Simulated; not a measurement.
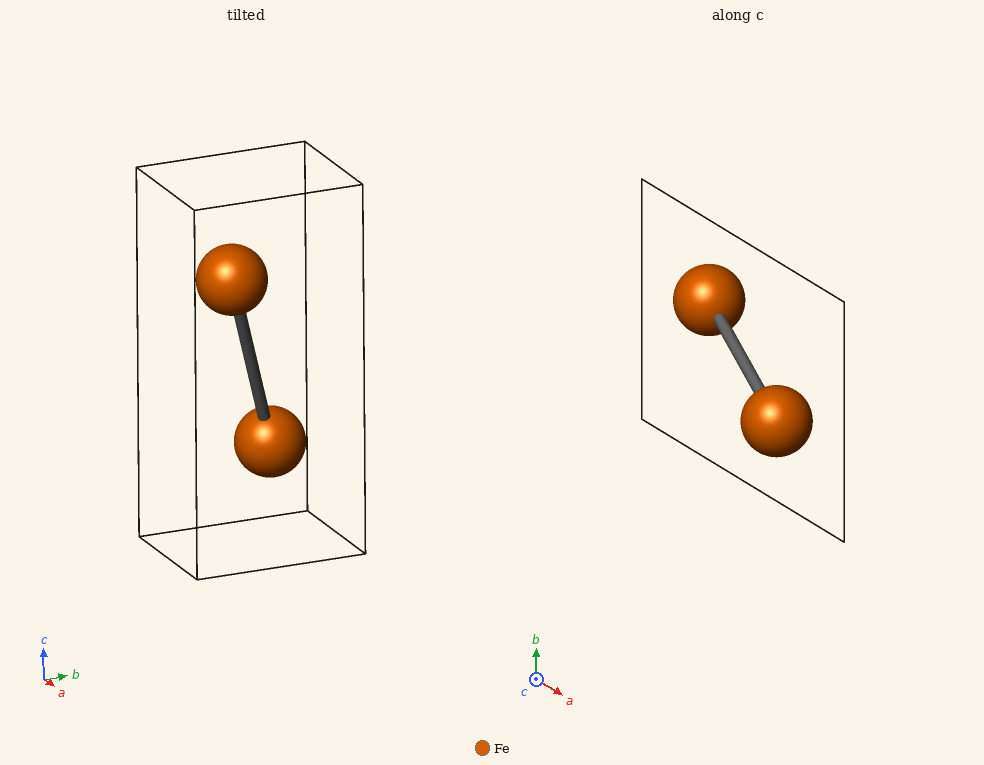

Shown here is a ball-and-stick view of the crystal, taken slightly off an axis and along the c axis. The wireframe shows the unit cell.

Caption:

The element is iron. Strictly the space group is P-1 (No. 2, within 0.01 Å). It is a distorted form of a primitive hexagonal structure, space group P6_3/mmc (No. 194) within 0.45 Å: hexagonal close-packed (Mg type). The cell holds two atoms. Each Fe atom is coordinated by twelve Fe in a distorted anticuboctahedral arrangement. The bonds build a three-dimensional framework.

It goes back to a structure listed in the Materials Project. The cell was then strained or its atoms displaced on purpose. It was run through an electronic-structure code as a DFT input.

Timing: the run behind this (2 atoms in its input) took 26 s on one thread of Intel Xeon Platinum 8488C (Sapphire Rapids), with a peak memory of 0.88 GiB. The host was shared, and the program was a development build.
